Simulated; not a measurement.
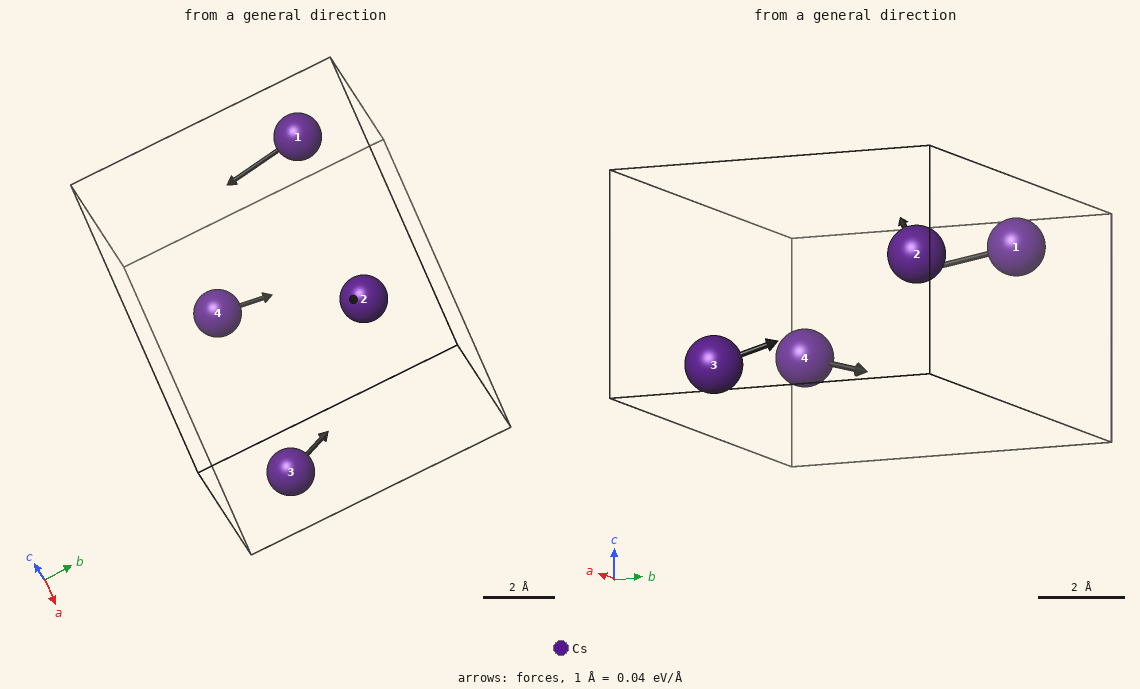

A spheres-only rendering, viewed from two general directions. One simulation cell is framed, with atoms on its boundary repeated. The arrows are the computed forces on the atoms.

System: Cs. Method used: unnamed code, DFT PBE, scalar-relativistic, plane waves, PAW. It ran with a 420 eV plane-wave basis, the zone sampled with 4×6×8 points, Gaussian smearing of 0.1 eV, no spin polarisation.

Could this be the end point of a relaxation?

No. The atoms still feel forces of up to about 0.074 eV/Å, above a usual threshold of 0.01 to 0.03 eV/Å.

Identify the atom with the maximum force.

Cs1, about 0.074 eV/Å.

The structure comes from a structure listed in the Materials Project. The cell was then strained or its atoms displaced on purpose. It went into a calculation with the program.

Time and hardware: the PBE single point behind this (4 atoms in its input) took 1.7 min (wall time) on one thread (processor not recorded). The program was a development build.
